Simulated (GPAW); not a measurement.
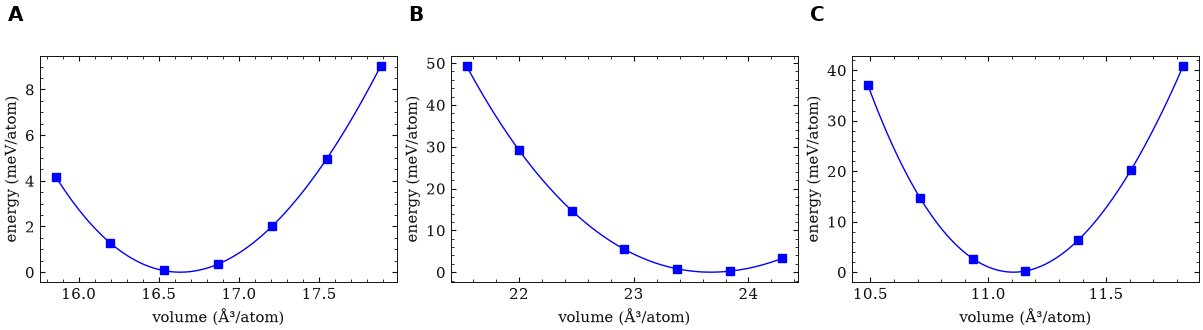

Each panel shows the energy against volume for one of these solids: LiCl, Fm-3m (No. 225); NbC, Fm-3m (No. 225); SnAs, Fm-3m (No. 225).

Computed with GPAW 26.7.0: PAW DFT in plane waves, on a grid or in atomic orbitals, no spin polarisation; energies at scaled volumes of the given cell, shape and fractions fixed, counted from the fit's minimum, third-order Birch-Murnaghan fit. Level: C09-vdW.

Question: Which panel belongs to which solid?

Answer: A is LiCl (energy from 0.08 meV/atom to 9.03 meV/atom, V0 16.63 Å³/atom, B0 34.4 GPa); B is SnAs (energy from 0.22 meV/atom to 49.31 meV/atom, V0 23.67 Å³/atom, B0 68.3 GPa); C is NbC (energy from 0.20 meV/atom to 40.83 meV/atom, V0 11.11 Å³/atom, B0 313 GPa).

Run times: 3 timed runs behind this (C09-vdW equation of state; inputs of 2 atoms) needed 43 to 89 s of wall time each, on one thread of Arm Neoverse V1 or Arm Neoverse V2. The hosts were shared with other jobs, which can slow a run.
